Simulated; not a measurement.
Single-point calculation, with input and output: Al$_{16}$As$_{15}$Se (part 2 of 2)

Al$_{16}$As$_{15}$Se (defect cell, 32 atoms in the cell); DFT, PBE, plane waves, PAW, spin-polarised; cutoff 120 eV, 2×2×2 k-mesh, Gaussian smearing of 0.01 eV, collinear spins. The structure derives from a Materials Project entry. Some settings of this run were made unusual or wrong on purpose.

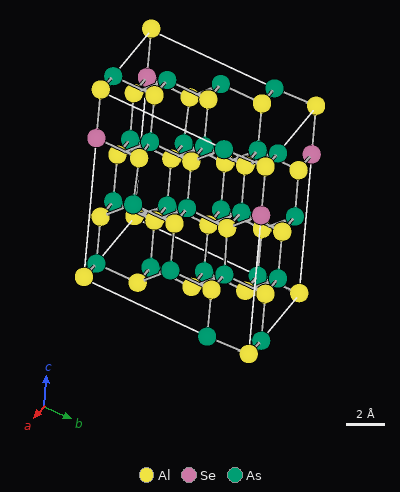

**Figure 1.** The structure as given in the input (ball-and-stick view of the cell of the calculation, seen slightly off an axis). An atom can appear more than once, as a periodic image.

**Output, continued**
```
--- Forces (eV/Å), atoms counted from 1 ---
  atom   1  Al     0.18381209    -0.18577319    -0.18895057
  atom   2  Al    -0.04791875    -0.05591323    -0.04732520
  atom   3  Al     0.05717531     0.04827067    -0.04722916
  atom   4  Al    -0.05670647     0.04976897     0.04862089
  atom   5  Al    -0.18099733     0.18322620    -0.18400648
  atom   6  Al    -0.04968578     0.05544167     0.04718469
  atom   7  Al    -0.04721598    -0.04811528    -0.05571144
  atom   8  Al    -0.18484027    -0.18654677     0.18595306
  atom   9  Al     0.18537391     0.18504157     0.18481866
  atom  10  Al     0.04479522     0.04680816    -0.05436356
  atom  11  Al     0.05677696    -0.04899070     0.05113450
  atom  12  Al    -0.04995673     0.04807233     0.05429948
  atom  13  Al     0.05055159    -0.05328904     0.05072614
  atom  14  Al    -0.05614124    -0.04951610    -0.04876139
  atom  15  Al     0.04478271     0.05518348    -0.04543785
  atom  16  Al     0.04967194    -0.04759761     0.05319869
  atom  17  Se    -0.00367157    -0.00061390    -0.00080732
  atom  18  As    -0.20842112     0.00757930    -0.02097156
  atom  19  As    -0.00701998     0.21775348    -0.00558076
  atom  20  As    -0.00618653    -0.00389279     0.01295114
  atom  21  As     0.00857486    -0.01338560    -0.22561571
  atom  22  As    -0.00690511    -0.00908700     0.01241783
  atom  23  As    -0.20544295    -0.01461249     0.00795854
  atom  24  As     0.01888489    -0.20833867    -0.01357488
  atom  25  As     0.22021470    -0.00963508    -0.02178337
  atom  26  As     0.00211245     0.20990093     0.02005232
  atom  27  As    -0.01666063    -0.01469808     0.19760353
  atom  28  As     0.00126375    -0.01166358     0.00749216
  atom  29  As     0.01186006     0.02169907     0.19981075
  atom  30  As     0.20822411     0.00451174    -0.00149906
  atom  31  As    -0.00584244    -0.19278385     0.03202746
  atom  32  As    -0.01036464     0.02134123    -0.20442311
  max |Σ_I F_I| component: 2.08e-4 eV/Å
--- Band table (eV; the first three rows and the last of 8) ---
  k-point 0 ↑: bands = ["-53.4146", "-53.4145", "-53.2854", "-53.2854", "-53.2852", "-42.8582", "-42.8576", "-42.8569", "-42.7794", "-42.7785", "-42.7781", "-42.6536", "-42.6529", "-42.3218", "-42.2726", "-42.2724", "-42.2716", "-42.0364", "-42.0359", "-42.0354", "-42.0287", "-42.0281", "-42.0275", "-42.0207", "-41.9518", "-41.9506", "-41.9210", "-41.9199", "-41.9195", "-41.8167", "-41.8157", "-41.8152", "-41.8125", "-41.8041", "-41.8027", "-41.8010", "-41.7203", "-41.7201", "-41.6901", "-41.6894",
      "-41.6889", "-41.6139", "-41.6134", "-41.6129", "-41.5328", "-41.5323", "-41.4548", "-41.4529", "-41.4512", "-41.4144", "-41.4076", "-41.4070", "-41.4066", "-41.3888", "-41.3882", "-41.3870", "-41.2221", "-41.2214", "-41.2204", "-41.1265", "-41.1252", "-41.0913", "-41.0903", "-41.0895", "-41.0729", "-41.0382", "-41.0375", "-41.0369", "-40.3321", "-40.3310", "-40.3300", "-40.2191", "-40.2190", "-40.0792", "-40.0781", "-40.0770", "-40.0769", "-40.0759", "-40.0756", "-40.0749",
      "-8.6485", "-6.4037", "-6.4034", "-6.4024", "-6.2135", "-5.6560", "-5.6559", "-5.6552", "-5.6493", "-5.6490", "-5.6487", "-5.6482", "-5.6479", "-5.5995", "-5.5989", "-5.5970", "0.4304", "0.4308", "0.4316", "0.5837", "0.6937", "0.6940", "0.6941", "0.7171", "0.7178", "0.7182", "0.7238", "0.7245", "1.9872", "1.9877", "1.9879", "2.0065", "2.6761", "2.6764", "2.6766", "3.0359", "3.0368", "3.0381", "3.0385", "3.0386",
      "3.0412", "3.0413", "3.0417", "3.0655", "3.7291", "3.7296", "3.7299", "3.9718", "3.9724", "3.9727", "3.9972", "3.9976", "3.9983", "4.0196", "4.0203", "4.0205", "4.6820", "4.6822", "4.6823", "4.8559", "4.8567", "4.8595", "4.8601", "4.8603", "7.6506", "7.8684", "7.8685", "7.8688", "8.3750", "8.4960", "8.4965", "8.4968", "8.5760", "8.5761", "8.5763", "8.5976", "8.5981", "8.6156", "8.6158", "8.6166",
      "10.4091", "10.4107", "10.4118", "10.5831", "10.6636", "10.6644", "10.6650", "10.7045", "10.7061", "10.7226", "10.7231", "10.7247", "11.3330", "11.3334", "11.3336", "11.4308", "11.4310"]
  k-point 1 ↑: bands = ["-53.6181", "-53.5637", "-53.5559", "-53.4868", "-53.4867", "-42.9805", "-42.9804", "-42.8616", "-42.8255", "-42.7906", "-42.7905", "-42.7396", "-42.7337", "-42.7330", "-42.7213", "-42.6938", "-42.6719", "-42.6384", "-42.5892", "-42.5890", "-42.4895", "-42.4890", "-42.4229", "-42.3928", "-42.3888", "-42.3483", "-42.2547", "-42.2541", "-42.2017", "-42.1472", "-42.1278", "-41.9761", "-41.9758", "-41.9736", "-41.9039", "-41.9018", "-41.8866", "-41.8385", "-41.8379", "-41.7959",
      "-41.7866", "-41.7638", "-41.7268", "-41.6895", "-41.6890", "-41.6736", "-41.6663", "-41.6303", "-41.6294", "-41.6163", "-41.6051", "-41.5635", "-41.5627", "-41.5369", "-41.4220", "-41.4218", "-41.4008", "-41.3986", "-41.3972", "-41.3441", "-41.2936", "-41.2460", "-41.1945", "-41.1944", "-41.1887", "-41.1165", "-41.1072", "-41.0838", "-41.0581", "-41.0408", "-41.0407", "-40.8773", "-40.8612", "-40.8610", "-40.7941", "-40.5287", "-40.5286", "-40.3341", "-40.3339", "-40.2180",
      "-8.6502", "-6.6359", "-6.1531", "-6.1527", "-6.1139", "-6.0016", "-5.8459", "-5.8458", "-5.8455", "-5.7153", "-5.6364", "-5.5620", "-5.5617", "-5.5247", "-5.4359", "-5.4319", "0.3522", "0.3530", "0.4279", "0.5314", "0.5869", "0.5873", "0.6943", "0.7209", "0.7211", "0.7612", "0.8324", "1.5579", "1.5813", "1.5814", "1.6909", "2.3618", "2.3621", "2.4210", "2.5266", "2.9696", "2.9698", "2.9892", "3.2834", "3.4120",
      "3.4121", "3.4819", "3.6940", "3.6954", "3.6969", "3.7177", "3.7192", "3.7194", "3.7644", "3.7645", "3.7807", "3.7810", "3.8040", "3.8107", "4.3477", "4.3747", "4.3748", "4.4955", "4.5145", "4.5147", "4.5212", "4.5734", "4.8040", "4.8043", "7.7858", "7.9139", "8.2537", "8.3857", "8.4065", "8.4066", "8.4203", "8.5013", "8.6600", "9.1630", "9.1634", "9.2241", "9.3833", "9.3837", "9.3954", "9.4315",
      "9.4390", "9.4397", "9.5026", "9.7144", "9.7152", "9.7180", "9.7568", "10.1130", "10.7470", "10.8154", "10.8160", "10.8284", "10.8713", "10.8831", "10.8833", "10.9676", "11.4779"]
  k-point 2 ↑: bands = ["-53.6182", "-53.5637", "-53.5558", "-53.4868", "-53.4866", "-42.9805", "-42.9801", "-42.8616", "-42.8256", "-42.7912", "-42.7907", "-42.7389", "-42.7329", "-42.7327", "-42.7209", "-42.6945", "-42.6720", "-42.6393", "-42.5894", "-42.5888", "-42.4898", "-42.4887", "-42.4225", "-42.3928", "-42.3887", "-42.3481", "-42.2553", "-42.2543", "-42.2019", "-42.1480", "-42.1283", "-41.9762", "-41.9760", "-41.9734", "-41.9033", "-41.9024", "-41.8845", "-41.8378", "-41.8372", "-41.7958",
      "-41.7866", "-41.7650", "-41.7275", "-41.6899", "-41.6889", "-41.6735", "-41.6660", "-41.6297", "-41.6294", "-41.6165", "-41.6046", "-41.5634", "-41.5631", "-41.5363", "-41.4223", "-41.4215", "-41.4008", "-41.3988", "-41.3974", "-41.3439", "-41.2935", "-41.2461", "-41.1950", "-41.1946", "-41.1888", "-41.1163", "-41.1070", "-41.0838", "-41.0581", "-41.0407", "-41.0404", "-40.8774", "-40.8615", "-40.8609", "-40.7944", "-40.5289", "-40.5284", "-40.3343", "-40.3339", "-40.2180",
      "-8.6502", "-6.6360", "-6.1533", "-6.1528", "-6.1129", "-6.0023", "-5.8465", "-5.8458", "-5.8449", "-5.7148", "-5.6371", "-5.5622", "-5.5617", "-5.5239", "-5.4356", "-5.4324", "0.3521", "0.3526", "0.4284", "0.5315", "0.5871", "0.5878", "0.6939", "0.7205", "0.7208", "0.7618", "0.8323", "1.5576", "1.5812", "1.5814", "1.6912", "2.3620", "2.3622", "2.4206", "2.5269", "2.9695", "2.9701", "2.9891", "3.2835", "3.4118",
      "3.4123", "3.4820", "3.6937", "3.6957", "3.6968", "3.7176", "3.7191", "3.7195", "3.7642", "3.7646", "3.7808", "3.7814", "3.8045", "3.8101", "4.3472", "4.3746", "4.3747", "4.4959", "4.5137", "4.5144", "4.5214", "4.5739", "4.8043", "4.8045", "7.7857", "7.9138", "8.2537", "8.3861", "8.4066", "8.4069", "8.4201", "8.5009", "8.6600", "9.1628", "9.1636", "9.2247", "9.3832", "9.3841", "9.3949", "9.4321",
      "9.4386", "9.4399", "9.5021", "9.7144", "9.7150", "9.7181", "9.7569", "10.1131", "10.7469", "10.8151", "10.8160", "10.8286", "10.8715", "10.8827", "10.8836", "10.9675", "11.4781"]
  k-point 3 ↓: bands = ["-53.6113", "-53.5567", "-53.5487", "-53.4798", "-53.4797", "-42.9754", "-42.9753", "-42.8567", "-42.8210", "-42.7863", "-42.7860", "-42.7336", "-42.7281", "-42.7271", "-42.7157", "-42.6901", "-42.6669", "-42.6347", "-42.5845", "-42.5840", "-42.4847", "-42.4840", "-42.4174", "-42.3877", "-42.3835", "-42.3430", "-42.2505", "-42.2497", "-42.1971", "-42.1433", "-42.1235", "-41.9714", "-41.9710", "-41.9680", "-41.8996", "-41.8965", "-41.8784", "-41.8325", "-41.8314", "-41.7907",
      "-41.7816", "-41.7605", "-41.7229", "-41.6847", "-41.6840", "-41.6682", "-41.6608", "-41.6252", "-41.6236", "-41.6117", "-41.5990", "-41.5591", "-41.5576", "-41.5304", "-41.4172", "-41.4165", "-41.3956", "-41.3938", "-41.3919", "-41.3389", "-41.2885", "-41.2408", "-41.1901", "-41.1896", "-41.1838", "-41.1113", "-41.1019", "-41.0784", "-41.0527", "-41.0357", "-41.0353", "-40.8722", "-40.8561", "-40.8558", "-40.7893", "-40.5235", "-40.5232", "-40.3292", "-40.3288", "-40.2124",
      "-8.6376", "-6.6249", "-6.1433", "-6.1421", "-6.1011", "-5.9915", "-5.8366", "-5.8352", "-5.8347", "-5.7037", "-5.6260", "-5.5526", "-5.5515", "-5.5125", "-5.4255", "-5.4216", "0.3764", "0.3766", "0.4549", "0.5430", "0.6022", "0.6031", "0.7086", "0.7341", "0.7349", "0.7763", "0.8464", "1.5760", "1.5963", "1.5966", "1.7059", "2.3736", "2.3741", "2.4327", "2.5386", "2.9805", "2.9809", "3.0015", "3.2979", "3.4229",
      "3.4233", "3.4937", "3.7055", "3.7059", "3.7086", "3.7304", "3.7306", "3.7310", "3.7749", "3.7753", "3.7921", "3.7926", "3.8168", "3.8219", "4.3571", "4.3847", "4.3850", "4.5063", "4.5239", "4.5244", "4.5313", "4.5846", "4.8142", "4.8147", "7.8155", "7.9383", "8.2823", "8.4117", "8.4253", "8.4254", "8.4426", "8.5382", "8.6743", "9.1906", "9.1911", "9.2476", "9.3962", "9.3964", "9.4112", "9.4524",
      "9.4530", "9.4564", "9.5302", "9.7407", "9.7416", "9.7422", "9.7875", "10.1348", "10.7612", "10.8411", "10.8415", "10.8628", "10.9001", "10.9064", "10.9065", "10.9906", "11.4981"]
```

**What the run reported**

```csv
quantity,value
outcome,converged
electrons treated,289
free energy,−85976.9878 eV
Fermi energy,7.789 eV
gap on the k-point mesh,none (metallic)
net moment of the cell,0.50 μB
integrated absolute moment,0.50 μB
largest force (length of the vector),0.322 eV/Å
wall time,14 s (CPU time 56 s)
peak memory,0.75 GiB
```

**Diagnosis**

A setting was made wrong on purpose: a cutoff far too low (`basis.ecutwfc`). The plane-wave basis is far from complete, so energies, forces and above all the stress are wrong. The run converged all the same; its numbers are those of the faulty input and shouldn't be used. The program warns: the cutoff is below the recommended one.

Hardware used: 4 threads of Arm Neoverse V2. The host was shared, and the program was a development build.
